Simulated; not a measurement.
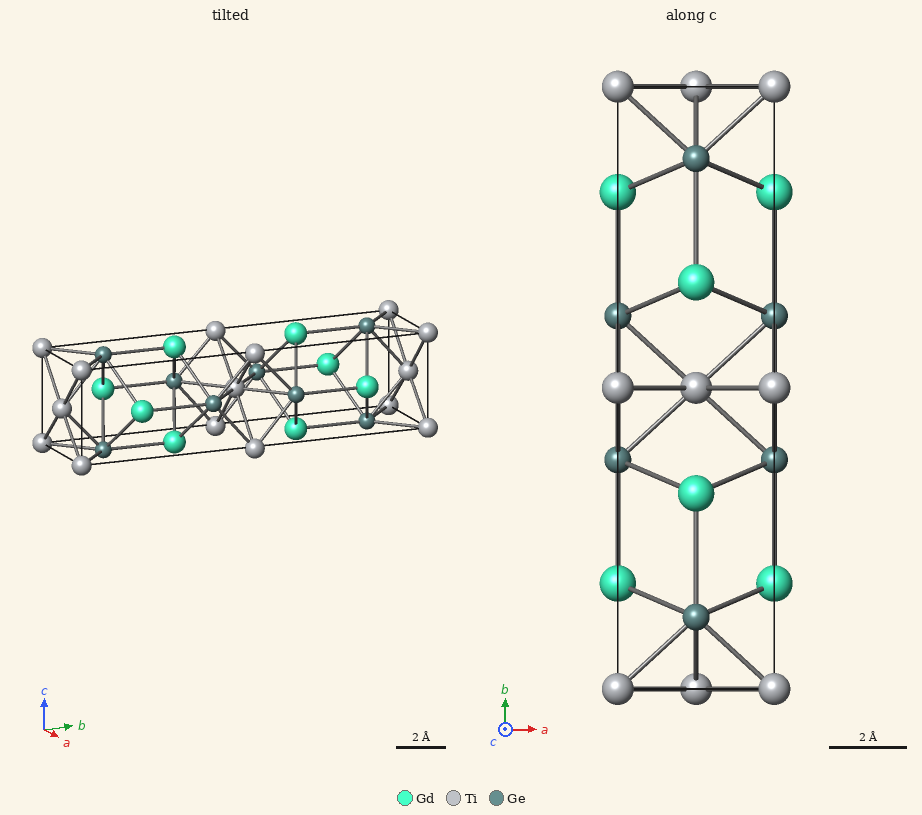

The image is a ball-and-stick drawing of a crystal, viewed slightly off an axis and along the c axis. The wireframe shows the conventional unit cell. Cell: a = 4.07 Å, b = 15.67 Å, c = 4.07 Å, α = 90.00°, β = 90.00°, γ = 90.00°.

The structure comes from a structure as deposited in the Crystallography Open Database. The cell was then strained or its atoms displaced on purpose. A calculation with the program used it as input.

Question: What can be read from this drawing?

Answer: The stoichiometry is GdTiGe. The structure has Imm2 (No. 44) symmetry and a body-centred orthorhombic lattice. One cell contains 4 Gd, 4 Ti, 4 Ge, 12 atoms in all. The coordination, counted out to bonding distance, is Gd 5, Ti 8 and Ge 9.

Level of theory and settings: DFT PBE+U, scalar-relativistic, plane waves, PAW, a 420 eV plane-wave basis, k-points about 0.27 Å⁻¹ apart, Gaussian smearing of 0.05 eV, U_eff = 6.00 eV on Gd f, collinear spins.

Question: Which atoms carry magnetic moments in this run, and how do they order?

Answer: The state reached is ferromagnetic. Sizes: Gd 7.3 μB and Ti 0.7 to 0.8 μB; net moment 17.6 μB in the run's cell of 6 atoms.

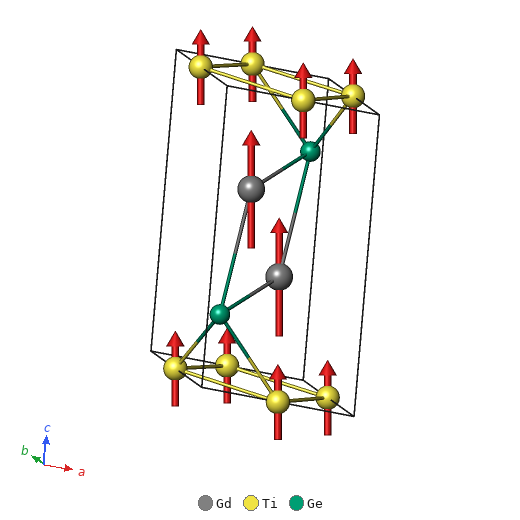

Site moments above 0.25 μB as arrows, small induced ones on non-metal atoms left out (red along the largest or up, blue against, purple across). The run's cell of 6 atoms is drawn in a reduced setting, so axes and origin can differ from the first picture.

Question: What does the calculation say: metal or gapped?

Answer: No gap: in this calculation bands cross the Fermi level.

Question: Is the structure relaxed at this level of theory?

Answer: No. The largest force is 0.55 eV/Å, on Ti. The pressure is 0.0 GPa, close to zero.

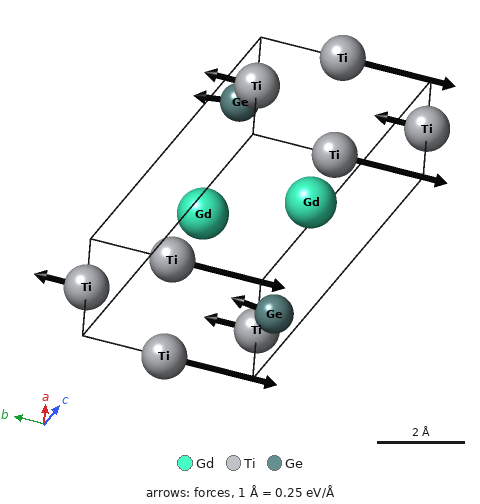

The forces as arrows. The run's cell of 6 atoms is drawn in a reduced setting, so axes and origin can differ from the first picture.

The PBE+U single point behind this (6 atoms in its input) took 89 s (wall time) on 4 threads of Arm Neoverse V1, with a peak memory of 1.6 GiB. The command was `dft run input.yaml --threads 4 --pin off --max-ram 8192MiB --backend cpu --events-out ev --progress --plain --runs-dir out`. The host was shared, so the time is rough. The program was a development build.
